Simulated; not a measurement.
The calculation's input:

```
crystal:
  lattice:
    - [5.6579528208, 0.0, 0.0]
    - [0.0, 8.0015536144, 0.0]
    - [0.0, 0.0, 15.2376116738]
  atoms:
    - { symbol: Ga, position: [0.5, 0.75, 0.0328135413] }
    - { symbol: Ga, position: [0.5, 0.25, 0.0328135413] }
    - { symbol: As, position: [0.75, 1.0, 0.0328135413] }
    - { symbol: As, position: [0.75, 0.5, 0.0328135413] }
    - { symbol: Ga, position: [1.0, 1.0, 0.1640931963] }
    - { symbol: Ga, position: [1.0, 0.5, 0.1640931963] }
    - { symbol: As, position: [1.25, 1.25, 0.1640931963] }
    - { symbol: As, position: [1.25, 0.75, 0.1640931963] }
    - { symbol: Ga, position: [1.5, 1.25, 0.2953728513] }
    - { symbol: Ga, position: [1.5, 0.75, 0.2953728513] }
    - { symbol: As, position: [1.75, 1.5, 0.2953728513] }
    - { symbol: As, position: [1.75, 1.0, 0.2953728513] }
    - { symbol: Ga, position: [2.0, 1.5, 0.4266525063] }
    - { symbol: Ga, position: [2.0, 1.0, 0.4266525063] }
    - { symbol: As, position: [2.25, 1.75, 0.4266525063] }
    - { symbol: As, position: [2.25, 1.25, 0.4266525063] }
    - { symbol: Ga, position: [2.25, 1.25, 0.5880951766] }
    - { symbol: Ga, position: [2.5833333333, 0.9166666667, 0.5880951766] }
    - { symbol: Ga, position: [1.9166666667, 0.5833333333, 0.5880951766] }
    - { symbol: "N", position: [2.2533505794, 1.0016750203, 0.5880951295] }
    - { symbol: "N", position: [2.5866839127, 0.668341687, 0.5880951295] }
    - { symbol: "N", position: [1.920017246, 1.3350083536, 0.5880951295] }
    - { symbol: Ga, position: [2.4166666936, 1.5833336277, 0.6910519445] }
    - { symbol: Ga, position: [2.750000027, 1.2500002943, 0.6910519445] }
    - { symbol: Ga, position: [2.0833333603, 0.916666961, 0.6910519445] }
    - { symbol: "N", position: [2.420017273, 1.335008648, 0.6910518974] }
    - { symbol: "N", position: [2.7533506064, 1.0016753146, 0.6910518974] }
    - { symbol: "N", position: [2.0866839397, 1.6683419813, 0.6910518974] }
    - { symbol: Ga, position: [2.5833333873, 1.9166672553, 0.7940087124] }
    - { symbol: Ga, position: [2.9166667206, 1.583333922, 0.7940087124] }
    - { symbol: Ga, position: [2.2500000539, 1.2500005887, 0.7940087124] }
    - { symbol: "N", position: [2.5866839667, 1.6683422757, 0.7940086654] }
    - { symbol: "N", position: [2.9200173, 1.3350089423, 0.7940086654] }
    - { symbol: "N", position: [2.2533506333, 2.001675609, 0.7940086654] }
    - { symbol: Ga, position: [2.7500000809, 2.250000883, 0.8969654803] }
    - { symbol: Ga, position: [3.0833334142, 1.9166675497, 0.8969654803] }
    - { symbol: Ga, position: [2.4166667476, 1.5833342164, 0.8969654803] }
    - { symbol: "N", position: [2.7533506603, 2.0016759033, 0.8969654333] }
    - { symbol: "N", position: [3.0866839936, 1.66834257, 0.8969654333] }
    - { symbol: "N", position: [2.420017327, 2.3350092367, 0.8969654333] }
basis:
  ecutwfc: 420
kpoints:
  mp_grid: { grid: [6, 5, 2] }
hamiltonian:
  xc: pbesol
scf:
  occupations: { method: gaussian, width: 0.05 }
output:
  forces: true
  stress: true
  eigenvalues: true
  populations: true
  write_density: true
  write_potential: true
  elf: true
  volumetric_format: npy
relax:
  adjacent_minimum: "off"
  f_tol: 0.02
  max_steps: 70
  cell: { fix: [a, b, gamma, alpha, beta], stress_tol: 0.15 }
```

Launched as:

```sh
dft run input.yaml --threads 8 --pin off --max-ram 20480MiB --backend cpu --events-out ev --progress --plain --runs-dir out
```

The fields are those of the relaxed geometry.

Method: DFT PBEsol, scalar-relativistic, plane waves, PAW.

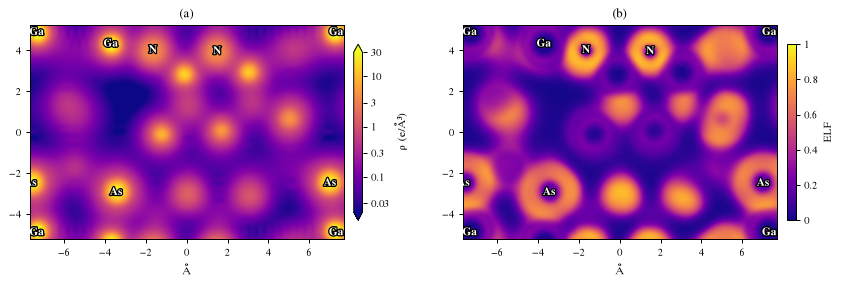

Ga5As2N3 (interface cell). (a) valence pseudo-density; (b) electron localisation function on the (11̄0) plane of the calculation cell.

Question: Interpret the plot.

Answer:
- The section cuts through Ga, As and N sites.
- Atoms just off the plane (As, 0.5 Å away, Ga, 0.3 Å away and N, 0.6 Å away) can leave unmarked features too.
- Between the atoms the lowest density in this plane is 0.01 e/Å³.

Timing: the PBEsol cell relaxation behind this (40 atoms in its input) took 76 min (wall time) on 8 threads of Intel Xeon at 2.5 GHz (Skylake/Cascade Lake), with a peak memory of 8.6 GiB. The host was shared, so the time is rough. The program was a development build.
